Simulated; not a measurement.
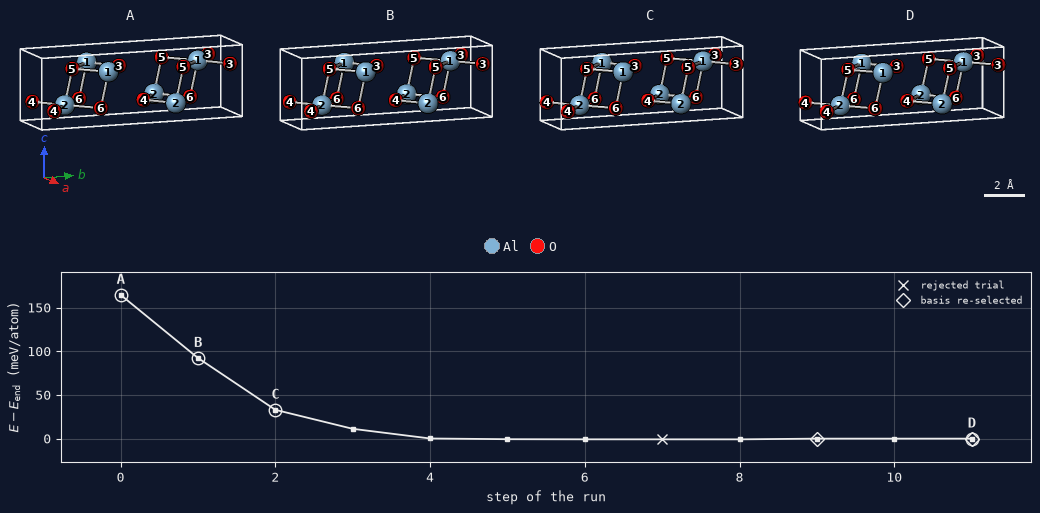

Frames of a relaxation of crystalline AlO₂ (set up in Cmcm), marked on the history of the run. The picture is a ball-and-stick view of the conventional cell (2 times the calculation's cell), seen slightly off an axis. Lengths and directions refer to the drawn axes.

The run lets cell and atoms move.

Method: Kohn-Sham DFT of a periodic cell, r2SCAN, built-in PAW.

Input
```yaml
crystal:
  lattice:
    - [1.488162, -5.402833, 0.0]
    - [1.488162, 5.402833, 0.0]
    - [0.0, 0.0, 3.646612]
  atoms:
    - { symbol: Al, position: [0.668133, 0.331867, 0.75] }
    - { symbol: Al, position: [0.331867, 0.668133, 0.25] }
    - { symbol: O, position: [0.061072, 0.938928, 0.75] }
    - { symbol: O, position: [0.938928, 0.061072, 0.25] }
    - { symbol: O, position: [0.294184, 0.705816, 0.75] }
    - { symbol: O, position: [0.705816, 0.294184, 0.25] }
hamiltonian:
  xc: r2scan
  pseudopotentials: { kind: paw }
kpoints:
  mp_grid: { grid: [9, 9, 7] }
scf:
  occupations: { method: fermi_dirac, width: 0.05 }
output:
  forces: true
  stress: true
  eigenvalues: true
  write_density: true
  write_potential: true
  elf: true
  volumetric_format: npy
relax:
  f_tol: 0.01
  max_steps: 40
  cell: { stress_tol: 0.05 }
```

Launched with:
```bash
dft run input.yaml --threads 2 --pin off --max-ram 5632MiB --backend cpu --events-out ev --progress --plain --runs-dir out
```

What happens along the run?

The energy falls by 165 meV per atom in 8 accepted moves (11 points after the start). Largest force component: 0.79 eV/Å at the start, 0.0013 eV/Å at the end. Pressure: −7.40 GPa at the start and −0.01 GPa at the end. The line search rejected the trial step at point 7 of the run, counted from 0. At 2 points the geometry stayed and the basis and grid were re-selected for the new cell (energy shift of 0.8 meV per atom at most each time). The largest moves relative to the cell, 0.32 Å, are those of O3 and O4. O4 goes along −b. By element the largest moves are O 0.32 Å, Al 0.06 Å. The volume changes by −12.6 %, with a 2.976 → 2.904 Å (−2.4 %), b 10.806 → 9.831 Å (−9.0 %), c 3.647 → 3.592 Å (−1.5 %). Some distances before and after: Al1–O3 1.885 → 1.957 Å, Al1–O5 2.017 → 1.953 Å, Al1–O6 1.868 → 1.844 Å. Bond angles that change, for instance: O4–Al2–O4 104.3° → 95.8°, Al1–O3–Al1 104.3° → 95.8°, O4–Al2–O6 175.4° → 179.9°. The space group stays Cmcm (No. 63). Energy changes below include the shifts from bases selected anew. From step 0 to 1: O atoms move most (0.12 Å), volume −6.6 %, energy −72.3 meV per atom. From step 1 to 2: O atoms move most (0.13 Å), volume −5.9 %, energy −59.4 meV per atom. From step 2 to 11: O atoms move most (0.07 Å), volume −0.6 %, energy −33.0 meV per atom.

```json
{"step": "0", "E − E(0), meV/atom": "0.00", "largest force component, eV/Å": "0.7859", "pressure, GPa": "-7.40", "volume, Å³/atom": "9.773", "note": ""}
{"step": "1", "E − E(0), meV/atom": "-72.29", "largest force component, eV/Å": "1.8829", "pressure, GPa": "-3.67", "volume, Å³/atom": "9.132", "note": ""}
{"step": "2", "E − E(0), meV/atom": "-131.66", "largest force component, eV/Å": "1.4090", "pressure, GPa": "-0.75", "volume, Å³/atom": "8.597", "note": ""}
{"step": "3", "E − E(0), meV/atom": "-153.42", "largest force component, eV/Å": "0.7398", "pressure, GPa": "3.34", "volume, Å³/atom": "8.305", "note": ""}
{"step": "4", "E − E(0), meV/atom": "-164.50", "largest force component, eV/Å": "0.1423", "pressure, GPa": "-0.34", "volume, Å³/atom": "8.575", "note": ""}
{"step": "5", "E − E(0), meV/atom": "-165.31", "largest force component, eV/Å": "0.0878", "pressure, GPa": "-0.12", "volume, Å³/atom": "8.547", "note": ""}
{"step": "6", "E − E(0), meV/atom": "-165.45", "largest force component, eV/Å": "0.0258", "pressure, GPa": "0.14", "volume, Å³/atom": "8.539", "note": ""}
{"step": "7", "E − E(0), meV/atom": "-165.44", "largest force component, eV/Å": "0.0477", "pressure, GPa": "-0.13", "volume, Å³/atom": "8.545", "note": "rejected"}
{"step": "8", "E − E(0), meV/atom": "-165.49", "largest force component, eV/Å": "0.0014", "pressure, GPa": "0.00", "volume, Å³/atom": "8.542", "note": ""}
{"step": "9", "E − E(0), meV/atom": "-164.67", "largest force component, eV/Å": "0.0016", "pressure, GPa": "0.07", "volume, Å³/atom": "8.542", "note": "same geometry, new basis"}
{"step": "10", "E − E(0), meV/atom": "-164.67", "largest force component, eV/Å": "0.0013", "pressure, GPa": "-0.01", "volume, Å³/atom": "8.545", "note": ""}
{"step": "11", "E − E(0), meV/atom": "-164.67", "largest force component, eV/Å": "0.0013", "pressure, GPa": "-0.01", "volume, Å³/atom": "8.545", "note": "same geometry, new basis"}
```

Run time: a run of the r2SCAN cell relaxation behind this (6 atoms in its input) needed 1.8 min of wall time on 2 threads of Arm Neoverse V2, with a peak memory of 0.68 GiB. The host was shared with other jobs. The program was a development build.
